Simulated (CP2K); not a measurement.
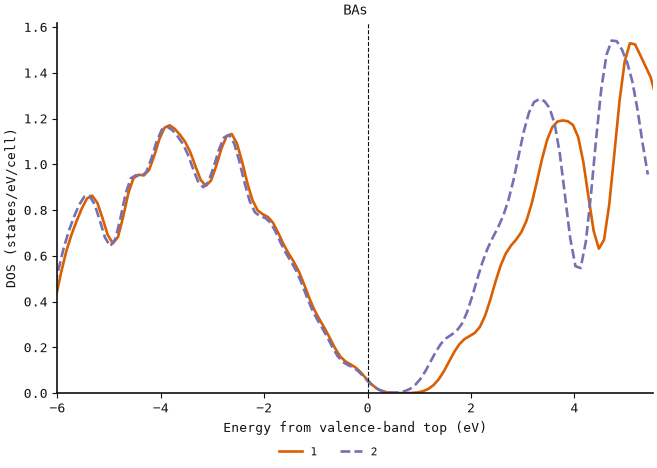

Total densities of states of zincblende BAs, space group F-43m, 2 atoms in the primitive cell (cubic a = 4.777 Å), by two methods on the same cell. The DOS curves are built from the levels of the k mesh with Gaussians 0.55 eV wide, which also blur the band edges; ripples of that width can come from the mesh. Each is counted from its own valence-band top.

### Which curve is which? The methods: TB-mBJ, PBEsol.

1 is TB-mBJ; 2 is PBEsol. TB-mBJ gives a gap of 1.42 eV and PBEsol gives a gap of 1.06 eV.

Settings. TB-mBJ: POTENTIAL_UZH As GTH-PBE-q5, B GTH-PBE-q3; TZVP-MOLOPT-PBE-GTH basis, no spin polarisation, no spin-orbit coupling, 10×10×10 k mesh, Fermi-Dirac smearing of 0.026 eV (CP2K). PBEsol: POTENTIAL_UZH As GTH-PBE-q5, B GTH-PBE-q3; TZVP-MOLOPT-PBE-GTH basis, no spin polarisation, no spin-orbit coupling, 10×10×10 k mesh, Fermi-Dirac smearing of 0.026 eV (CP2K 2026.2).

Gaps are the smallest over all k points computed. The potentials were made for another functional. The basis of atomic orbitals isn't converged, which shifts gaps and empty levels. Spin-orbit coupling is left out, which matters for As. LDA, GGA and most meta-GGA functionals understate gaps. TB-mBJ: this is a model potential without an energy functional, so only levels have meaning.

Wall-clock times with 2 atoms in the input: PBEsol band structure, 52 s; TB-mBJ band structure, 3.8 min. They ran on one thread of AMD EPYC 7R43 (Zen 3). Launch command: `OMP_NUM_THREADS=1 cp2k.psmp -i bas_bands.inp -o bas_bands.out`. The times give a sense of scale, and aren't a controlled comparison. The hosts were shared, so the times are rough.
